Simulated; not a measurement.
Consider this structure.

```xyz
12
Lattice="5.0976 0.0000 0.0000 0.0000 5.0976 0.0000 0.0000 0.0000 5.0976" Properties=species:S:1:pos:R:3 pbc="T T T"
Hf    0.0000    0.0000    0.0000
O     1.2744    3.8232    3.8232
O     1.2744    1.2744    3.8232
Hf    0.0000    2.5488    2.5488
O     1.2744    1.2744    1.2744
O     1.2744    3.8232    1.2744
Hf    2.5488    0.0000    2.5488
O     3.8232    3.8232    1.2744
O     3.8232    1.2744    1.2744
Hf    2.5488    2.5488    0.0000
O     3.8232    1.2744    3.8232
O     3.8232    3.8232    3.8232
```

Q: Say what kind of structure these coordinates give.

A: The solid is HfO2. Its lattice is face-centred cubic, its space group Fm-3m (No. 225). Type of structure: fluorite (CaF₂ type). With Z = 4, the cell contains 4 Hf, 8 O. The polyhedra are HfO8 cubes; they share edges. Each Hf has eight O in a cubic arrangement at 2.21 Å. Each O has four Hf in a tetrahedral arrangement at 2.21 Å. Some metal-metal contacts may not be counted. The bonds build a three-dimensional framework.

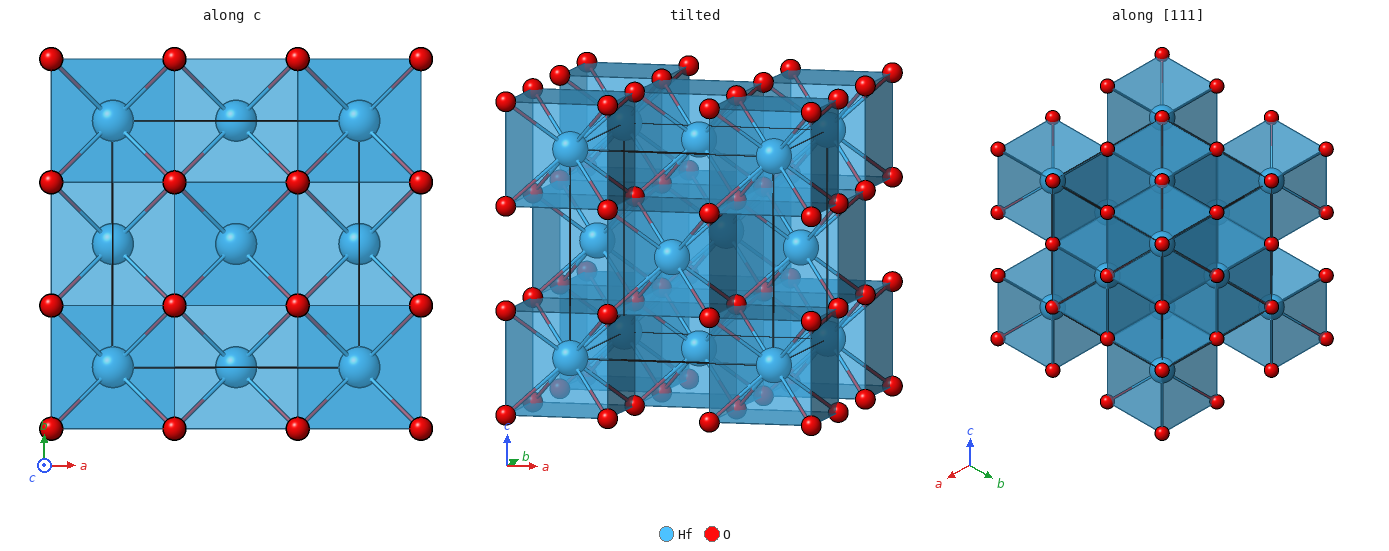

This polyhedral model is shown along the c axis, slightly off an axis and along [111]. The wireframe shows the conventional unit cell. Some atoms of the next cells are drawn as well.

The structure was taken from a structure as deposited in the Crystallography Open Database. Earlier steps of the study may have refined or changed the cell and positions. The program was used for an electronic-structure calculation on it.

Run time: a run of the calculation behind this (3 atoms in its input, 2 SCF iterations) needed 8.4 s of wall time on one thread of Intel Xeon 6975P-C (Granite Rapids), with a peak memory of 0.47 GiB. The command was `dft run input.yaml --threads 1 --pin off --max-ram 2560MiB --backend cpu --events-out ev --progress --plain --runs-dir out`. The host was shared, and the program was a development build.
